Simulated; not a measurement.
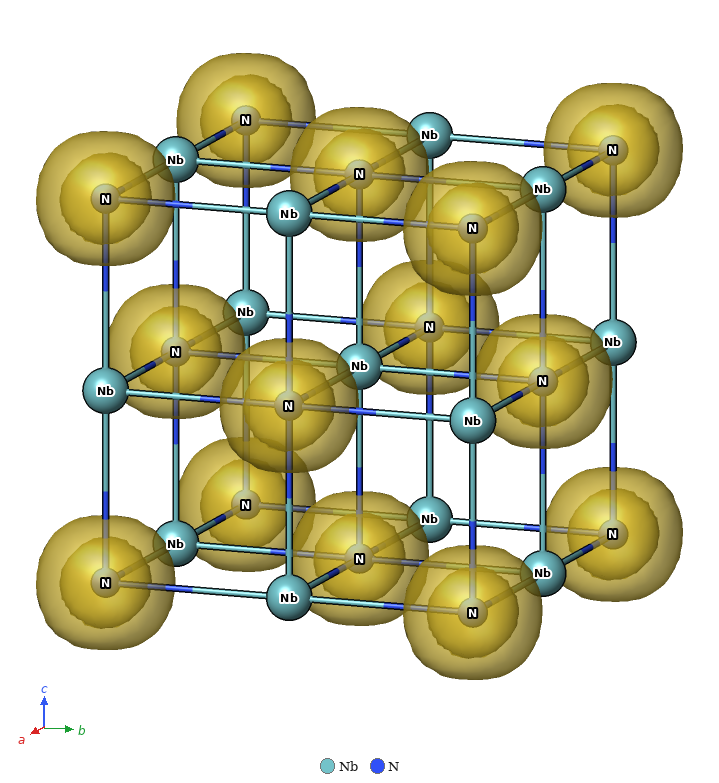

*NbN. Isosurface of the ELF at 0.75 (yellow), seen slightly off an axis. Core shells and regions of very low density are left out. Sticks mark near contacts.*

Space group Fm-3m.

Theory: DFT PBEsol, scalar-relativistic, plane waves, PAW.

In a PAW calculation such maps are meaningful between the atoms, not at the nuclei.

**Where are the electrons localised?**

At this value the surface marks out four regions wrapped around N (the valence shell of each), counted in one cell of 8 atoms. Regions shared between cells count once. Profiles from the grid: Nb–N (2.19 Å): the ELF peaks at about 0.80 in the valence shell of N, 0.6 Å from its nucleus, and drops to about 0.15 between the two atoms (no localised pair shows between them).

**Does the calculation make it a metal, or give it a gap?**

It has no gap at the Fermi level in this calculation; for some compounds with open d or f shells that is a failure of the functional, or of the magnetic order tried, and not a property.

Timing: a run of the PBEsol cell relaxation behind this (2 atoms in its input) took 14 s on one thread of Arm Neoverse V1, with a peak memory of 0.34 GiB. The host was shared with other jobs. The program was a development build.
